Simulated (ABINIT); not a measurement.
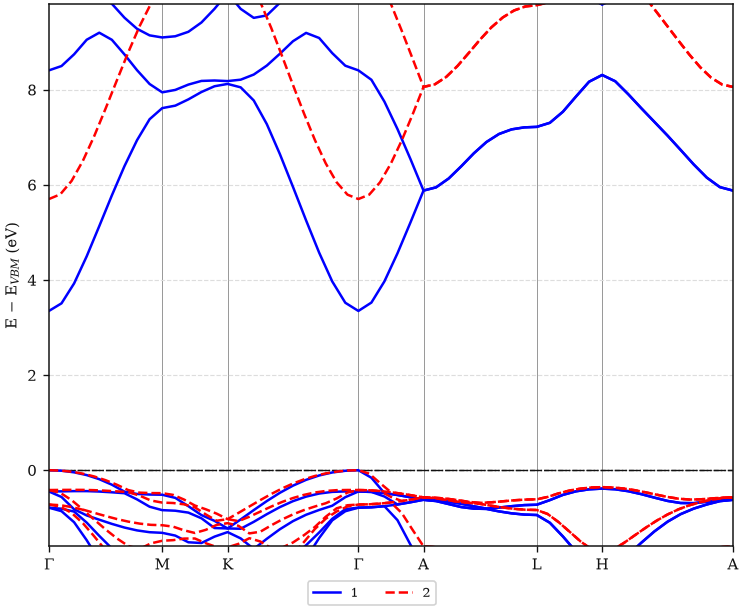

Band structures of wurtzite MgO, space group P6_3mc (No. 186), 4 atoms in the cell (a = 3.308 Å, c = 4.983 Å (hexagonal axes)), by two methods on the same cell. Each is counted from its own valence-band top.

**Which curve is which? The methods: TB-mBJ, PBEsol.**

1 is PBEsol; 2 is TB-mBJ. PBEsol gives a gap of 3.35 eV along the path and TB-mBJ gives a gap of 5.70 eV along the path.

Settings. PBEsol: JTH PAW PBE v2.0, no spin polarisation, no spin-orbit coupling, 9×9×6 k mesh, 626 eV cutoff, Fermi-Dirac smearing of 0.05 eV (ABINIT). TB-mBJ: JTH PAW LDA v2.0, no spin polarisation, no spin-orbit coupling, 8×8×5 k mesh, 762 eV cutoff, Fermi-Dirac smearing of 0.05 eV (ABINIT 10.8.3 (patched build)).

Bands are joined in order of energy. The PAW data sets were made with another functional. The usual form of MgO is rocksalt. LDA, GGA and most meta-GGA functionals understate gaps. TB-mBJ: the constant c of TB-mBJ comes from the pseudo density here, which moves gaps by up to 0.3 eV between sets of potentials.

Wall times with 4 atoms in the input: PBEsol band structure, 54 s on one thread of AMD EPYC 9R45 (Zen 5); TB-mBJ band structure, 9.9 min on one thread of Arm Neoverse V1. Launch command: `abinit run.abi > log 2>&1`. Each time covers all that its run computed. The hosts were shared with other jobs.
